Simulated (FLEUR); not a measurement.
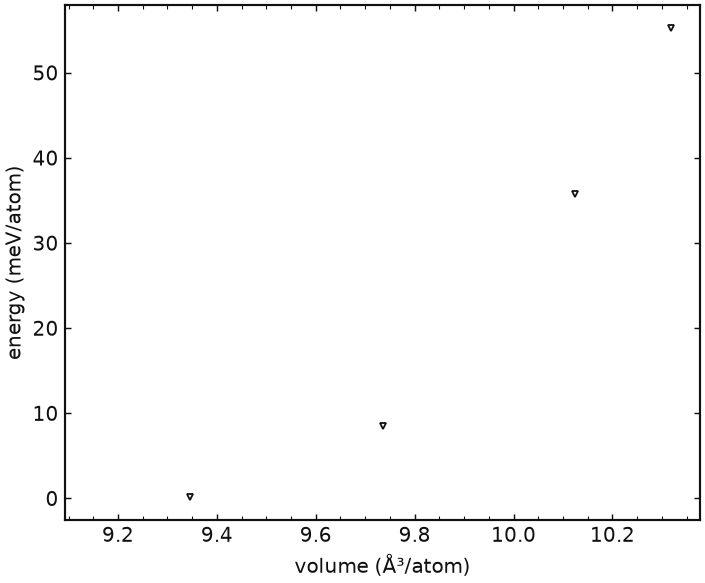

The figure shows the energy against volume for GaN, space group Fm-3m (No. 225).

Structure:
```cif
data_structure
_symmetry_space_group_name_H-M 'P 1'
_symmetry_Int_Tables_number 1
_cell_length_a 3.0197
_cell_length_b 3.0197
_cell_length_c 3.0197
_cell_angle_alpha 60.000
_cell_angle_beta 60.000
_cell_angle_gamma 60.000
_cell_volume 19.47
loop_
_atom_site_label
_atom_site_type_symbol
_atom_site_fract_x
_atom_site_fract_y
_atom_site_fract_z
_atom_site_occupancy
Ga1 Ga 0.00000 0.00000 0.00000 1
N1 N 0.50000 0.50000 0.50000 1
```

Method: all-electron LAPW DFT, no spin polarisation; energies at scaled volumes of the given cell, shape and fractions fixed, counted from the fit's minimum, third-order Birch-Murnaghan fit (FLEUR MaX-R8.1 (later development tree)). Level: PBEsol.

k mesh 11×11×11; occupations Fermi–Dirac; smearing width 0.05 eV; potentials all electron; program settings basis FLAPW, kmax 4.78 1/bohr.

The point at volume 9.15 Å³/atom is left out of the plot. What does the calculation give there?

```csv
volume (Å³/atom),energy (meV/atom)
9.15,4.76
```
